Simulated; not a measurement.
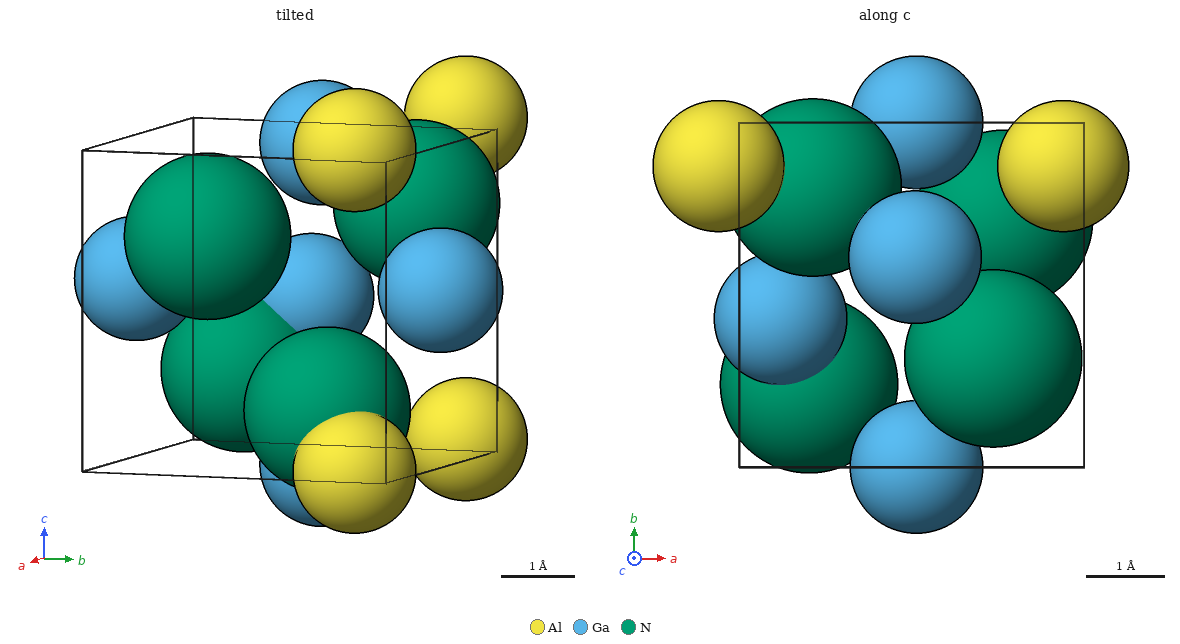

Structure drawing (space-filling), viewed slightly off an axis and along the c axis. The frame is the simulation cell; atoms at its boundary are shown with their periodic copies.

The run was set up as follows:
```yaml
crystal:
  lattice:
    - [4.47168536, 0.0, 0.0]
    - [0.0, 4.47168536, 0.0]
    - [0.0, 0.0, 4.47168536]
  atoms:
    - { symbol: Al, position: [-0.0607151934, -0.126833371, 0.0269017293] }
    - { symbol: Ga, position: [0.509391625, 0.6089654161, -0.0030637965] }
    - { symbol: Ga, position: [0.5135839473, 0.0002061072, 0.5528659253] }
    - { symbol: Ga, position: [0.1191426421, 0.4311151339, 0.4749403927] }
    - { symbol: "N", position: [0.7678828962, 0.7203403801, 0.195306331] }
    - { symbol: "N", position: [0.7361853778, 0.3151655662, 0.7175417743] }
    - { symbol: "N", position: [0.2127054161, 0.8109664305, 0.7864871487] }
    - { symbol: "N", position: [0.2018232889, 0.240074337, 0.2490204952] }
basis:
  ecutwfc: 420
kpoints:
  mp_grid: { grid: [6, 6, 6] }
hamiltonian:
  xc: pbesol
scf:
  occupations: { method: gaussian, width: 0.05 }
output:
  forces: true
  stress: true
  eigenvalues: true
  write_density: true
  write_potential: true
  elf: true
  volumetric_format: npy
```
Run as:
```sh
dft run input.yaml --threads 2 --pin off --max-ram 5120MiB --backend cpu --events-out ev --progress --plain --runs-dir out
```

Method used: DFT PBEsol, scalar-relativistic, plane waves, PAW. It ran with a cutoff energy of 420 eV, k-points on a 6×6×6 grid, Gaussian smearing of 0.05 eV, no spin polarisation.

**What does the calculation say: metal or gapped?**

A semiconductor at this level, with a gap of 0.18 eV on the k-mesh (the true edges may lie between mesh points, so the gap can be somewhat smaller).

**What is the pressure at this volume?**

The computed pressure is 73.1 GPa (compressed: it would expand). The stress isn't hydrostatic: its largest component is 91.6 GPa in size.

It derives from a structure listed in the Materials Project. The cell was then strained or its atoms displaced on purpose. The program was used for an electronic-structure calculation on it.

At this level of theory the cell isn't at rest (compressed, at 73 GPa and force components up to 33.0 eV/Å), so its distances can differ from those at equilibrium, the more so the softer the solid.

Time and hardware: the PBEsol single point behind this (8 atoms in its input) needed 24 s of wall time on 2 threads of Arm Neoverse V2, with a peak memory of 0.53 GiB. The host was shared, so the time is rough. The program was a development build.
